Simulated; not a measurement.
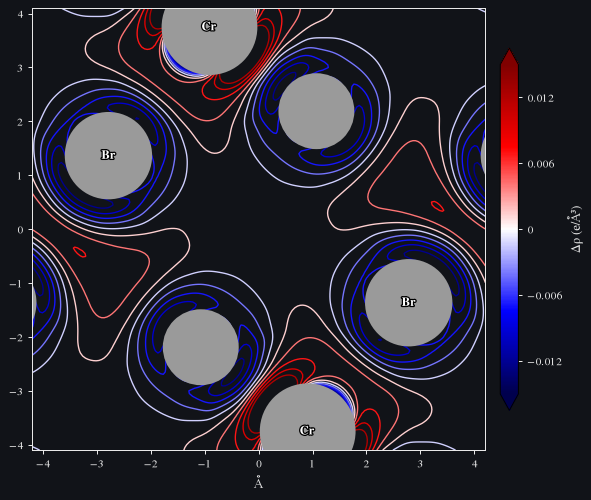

CrBr2: difference of two self-consistent densities at the same geometry, ρ(PBEsol) − ρ(r2SCAN), on the (111) plane of the conventional cell. Grey discs cover the cores, where the PAW densities can't be compared. Cores are masked to 0.9 Å (Cr) and 0.8 Å (Br).

Space group P4_2/mnm; spin-polarised. The cell comes from a database of computed structures, not from a measurement.

Both runs: unnamed code, scalar-relativistic, plane waves and PAW, cutoffs of 420 and 500 eV, same k-points and PAW files (made with PBE).

What differs between the two levels of theory?

Answer. Against r2SCAN, and outside the masked cores, the largest gain lies at the edge of the masked core of Cr, and the largest loss lies at the edge of the masked core of Br.
- Bader charges are Cr +1.25 and Br −0.63 e with r2SCAN and Cr +1.14 and Br −0.57 e with PBEsol.
- At this volume the pressure is −1 GPa with r2SCAN and −2 GPa with PBEsol.
- The gap on the mesh is 0.84 eV with r2SCAN and 0.31 eV with PBEsol.
- The integrated |spin density| goes from 8.5 to 8.4 μB in the cell of the calculation.

Run times: 23 s (PBEsol) and 34 s (base cell), on 2 threads of Intel(R) Xeon(R) 6975P-C (Granite Rapids), with other jobs on the host.
